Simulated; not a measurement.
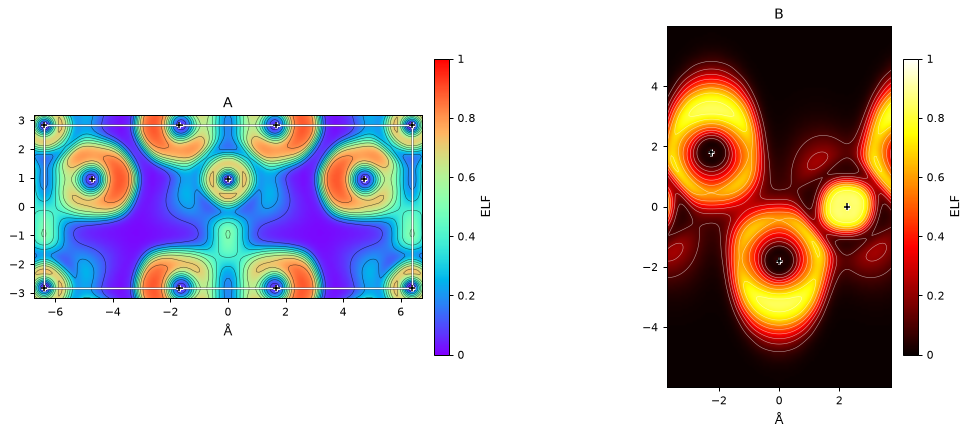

The ELF of 2 systems, each on a plane through atoms (crosses mark nuclei in the plane).

All numbers below come from DFT PBE+D3(BJ), scalar-relativistic, plane waves, PAW.

System 1: WSe$_{2}$, the (110) plane of the conventional cell. Space group P6₃/mmc; a cell that goes back to a database of computed crystals (as listed there, or changed since), not necessarily the ambient phase; PAW files of the earlier set (soft_1).

```
CELL_PARAMETERS angstrom
3.27905 0.00000 0.00000
-1.63952 2.83974 0.00000
0.00000 0.00000 12.79380
ATOMIC_POSITIONS crystal
W 0.66667 0.33333 0.25000
W 0.33333 0.66667 0.75000
Se 0.33333 0.66667 0.38165
Se 0.66667 0.33333 0.88165
Se 0.33333 0.66667 0.11835
Se 0.66667 0.33333 0.61835
```

System 2: HfTe$_{2}$ (slab), the (110) plane of the calculation cell, a cut from vacuum to vacuum. PAW files of the earlier set (soft_1).

```cif
data_structure
_symmetry_space_group_name_H-M 'P 1'
_symmetry_Int_Tables_number 1
_cell_length_a 3.9030
_cell_length_b 3.9030
_cell_length_c 19.0926
_cell_angle_alpha 90.000
_cell_angle_beta 90.000
_cell_angle_gamma 120.000
_cell_volume 251.88
loop_
_atom_site_label
_atom_site_type_symbol
_atom_site_fract_x
_atom_site_fract_y
_atom_site_fract_z
_atom_site_occupancy
Te1 Te 0.66667 0.33333 0.20951 1
Hf1 Hf 0.00000 0.00000 0.30359 1
Te2 Te 0.33333 0.66667 0.39767 1
```

**Match each panel to its system.**

Panel A is system 1, WSe$_{2}$: the plane holds W and Se. W–Se (2.53 Å): the ELF is about 0.55 at the midpoint. Panel B is system 2, HfTe$_{2}$: the plane holds Te and Hf. Hf–Te (2.88 Å): the ELF peaks at about 0.70 in the valence shell of Te, 1.3 Å from its nucleus, and is about 0.55 at the midpoint.

Wall time of the runs: PBE+D3(BJ) single point (3 atoms), 13 s on one thread of Intel Xeon Platinum 8488C (Sapphire Rapids); PBE+D3(BJ) cell relaxation (6 atoms), 13 min on one thread of Intel Xeon Platinum 8259CL (Skylake/Cascade Lake). Launch command: `dft run input.yaml --threads 1 --pin off --max-ram 3072MiB --backend cpu --events-out ev --progress --plain --runs-dir out`. Each time covers all that its run computed. The hosts were shared, so the times are rough. The program was a development build.
